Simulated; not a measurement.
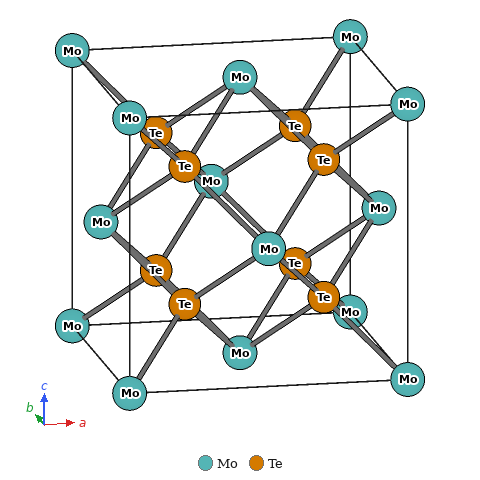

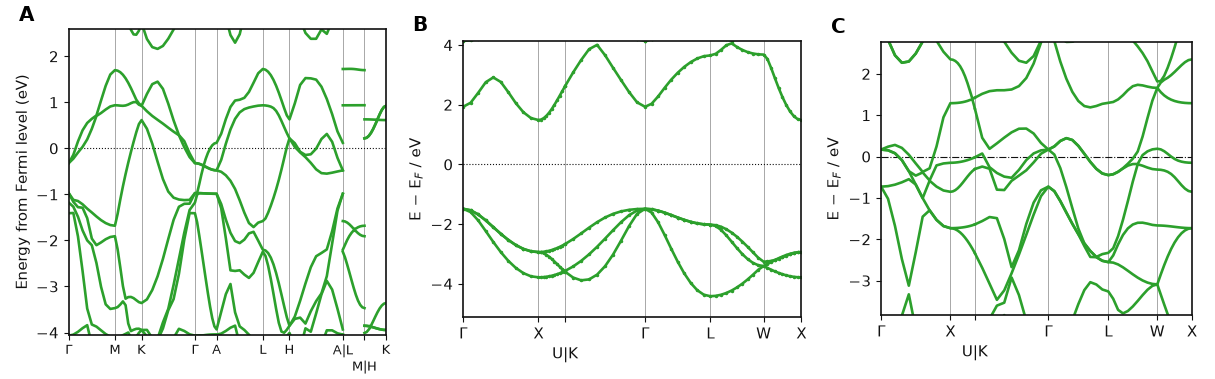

The first picture shows a structure, the second three computed band structures of different materials (energies from the Fermi level, put mid-gap where there is a gap). The structure was calculated with DFT, PBE, plane waves, PAW, no spin polarisation.

**Which plot belongs to the structure shown?**

C. The structure is Te₂Mo, space group Fm-3m, 3 atoms in the cell, fluorite type, and the calculation gives a metal. The others: A is MoS₂, space group P-3m1, 3 atoms in the cell, 1T (CdI2) bulk type (PBE, metal); B is Li₂Se, space group Fm-3m (No. 225), 3 atoms in the cell (PBE, gap 3.0 eV).

Time and hardware: 3 timed runs behind this (PBE band structure; inputs of 3 atoms) took 1.5 to 2.6 s of wall time each, on 2 threads of Arm Neoverse V1 or Arm Neoverse V2. The hosts were shared with other jobs. The program was a development build.
